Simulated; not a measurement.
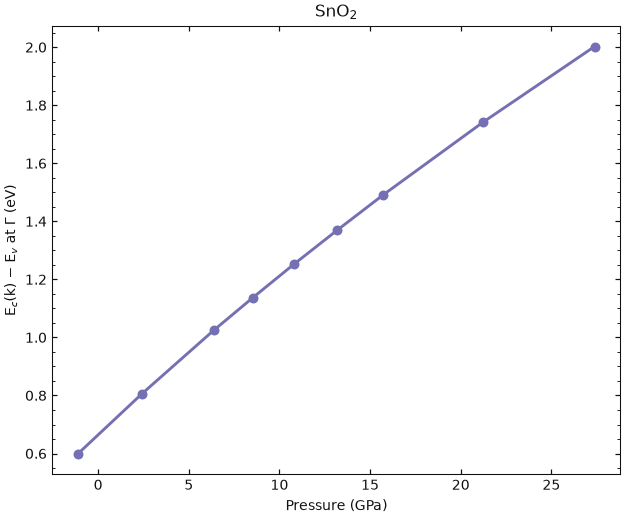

Lowest conduction level at Γ, counted from the valence-band top at Γ.

System: rutile-type SnO2, space group P4_2/mnm, 6 atoms in the cell. The cell is scaled at fixed shape and fractional positions. At 11.92 Å³/atom, a = 4.737 Å, c = 3.186 Å (tetragonal axes). PBE, built-in PAW set, no spin polarisation, no spin-orbit coupling, 4×4×6 k mesh, 420 eV cutoff.

**How does this level move from −1.1 GPa to 27.4 GPa?**

Γ rises by 1.40 eV.

**What is the pressure coefficient?**

A straight line through the points has a slope of +49 at Γ (meV per GPa). The points bend away from straight lines by up to 0.04 eV, so these are means over the range.

The values:
```csv
pressure,Γ (eV),volume (Å³/atom)
−1.1 GPa,0.60,12.63
2.4 GPa,0.81,12.40
6.4 GPa,1.02,12.16
8.5 GPa,1.14,12.04
10.8 GPa,1.25,11.92
13.2 GPa,1.37,11.80
15.7 GPa,1.49,11.68
21.2 GPa,1.74,11.44
27.4 GPa,2.00,11.20
```

LDA, GGA and most meta-GGA functionals understate gaps.

Time and hardware: 9 timed runs behind this (inputs of 6 atoms) took 1.1 to 23 s of wall time each (median 2.6 s), on 2 threads of various AMD EPYC and Arm Neoverse processors. The hosts were shared with other jobs. The program was a development build.
